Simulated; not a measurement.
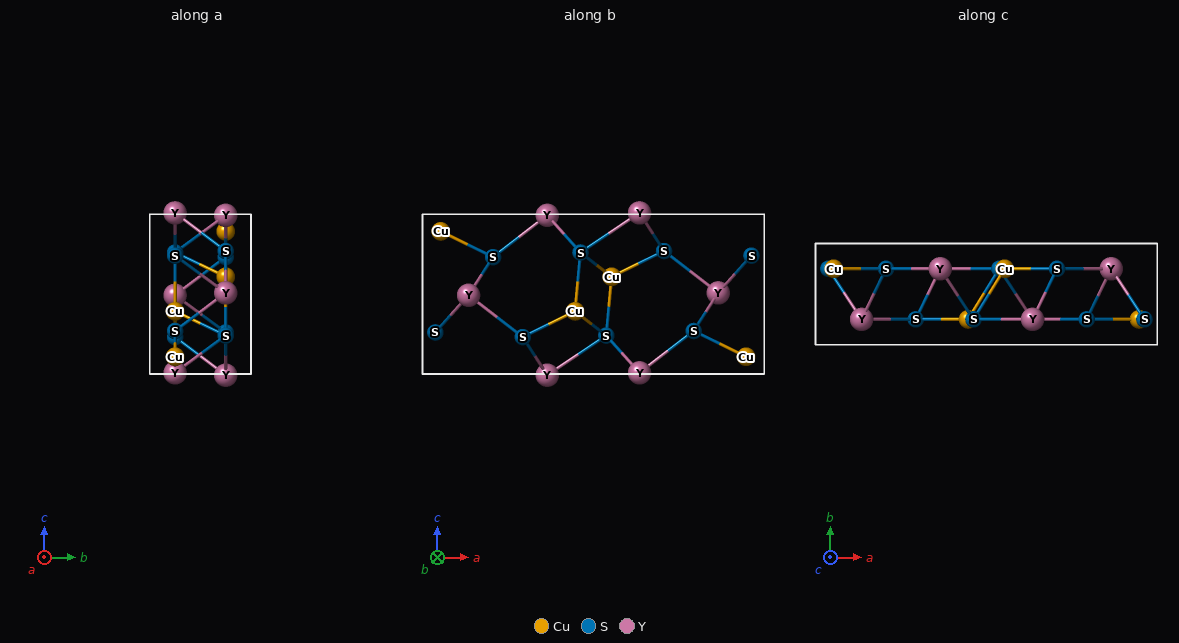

Ball-and-stick representation of a periodic structure, projected along the a axis, along the b axis and along the c axis. The parallelepiped is the conventional unit cell.

What is the formula unit?

Answer. YCuS2. The cell holds 4 Y, 4 Cu, 8 S, counting shared atoms by their share.

Which of the Bravais lattices applies?

Answer. Primitive orthorhombic.

What space-group symmetry does the structure have?

Answer. Pnma (No. 62), with Cu on 4c, S on 4c, Y on 4c and S on 4c.

In how many dimensions do the bonds extend?

Answer. The bonds build a three-dimensional framework.

Provenance: a structure as deposited in the Crystallography Open Database, scaled to 100.5 % of the listed volume; not relaxed. It went into a calculation with the program.

The run behind this (16 atoms in its input) took 2.4 min of wall time on one thread (processor not recorded). The program was a development build.
